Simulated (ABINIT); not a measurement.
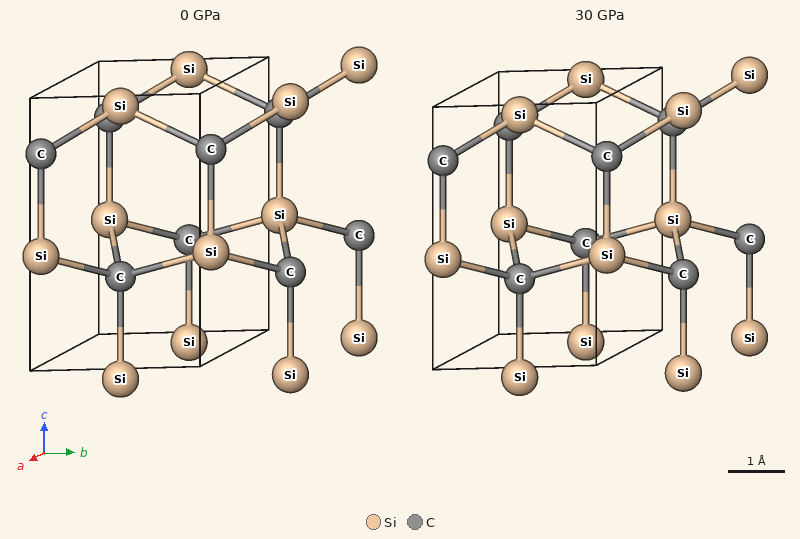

A crystal of SiC (set up in P6_3mc), relaxed (cell and atoms) at several target pressures. The picture shows the first and the last member. Style: ball-and-stick. Shown: the cell of the calculation, repeated 2 × 2 × 1 with one cell outlined, slightly off an axis.

Computed with ABINIT 10.8.3: PBE, JTH PAW PBE v2.0. (plane-wave cutoff 517 eV; k-point mesh 10 × 10 × 5; occupations fermi-dirac; smearing width 0.05 eV; no spin polarisation)

| pressure (GPa) | volume (Å³/atom) | a (Å) | c (Å) |
| --- | --- | --- | --- |
| 0 | 10.477 | 3.089 | 5.071 |
| 5 | 10.245 | 3.066 | 5.032 |
| 10 | ? | ? | ? |
| 20 | 9.669 | 3.008 | 4.934 |
| 30 | 9.357 | 2.976 | 4.879 |

Q: One row is withheld. What does the calculation give there?

A: Murnaghan's form V = V₀(1 + B′P/B₀)^(−1/B′), with V₀ = 10.477 Å³ from the row at zero pressure, fits the other rows with B₀ = 215 GPa and B′ = 3.64 (largest miss 0.002 Å³). At 10 GPa it gives 10.477 × (1 + 3.64 × 10/215)^(−1/3.64) = 10.036 Å³ per atom. The calculation gives 10.035 Å³/atom (a = 3.046 Å, c = 4.997 Å). The estimate is 0.001 Å³/atom too high. From the first member to the last: C–Si 1.905 → 1.834 Å, C–Si 1.892 → 1.822 Å.

The whole series:

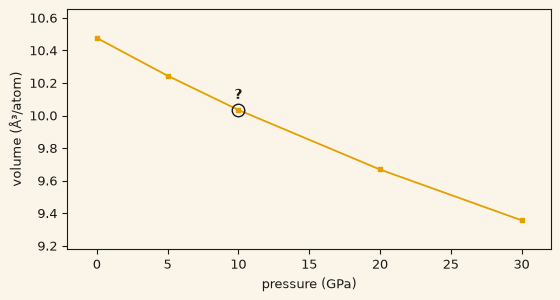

Whether another phase lies lower wasn't checked.

Timing: 5 timed runs behind this (PBE cell relaxation; inputs of 4 atoms) took 2 to 2.3 min of wall time each (median 2.3 min), on one thread of Arm Neoverse V1. Launch command: `abinit run.abi > log 2>&1`. The hosts were shared with other jobs, which can slow a run.
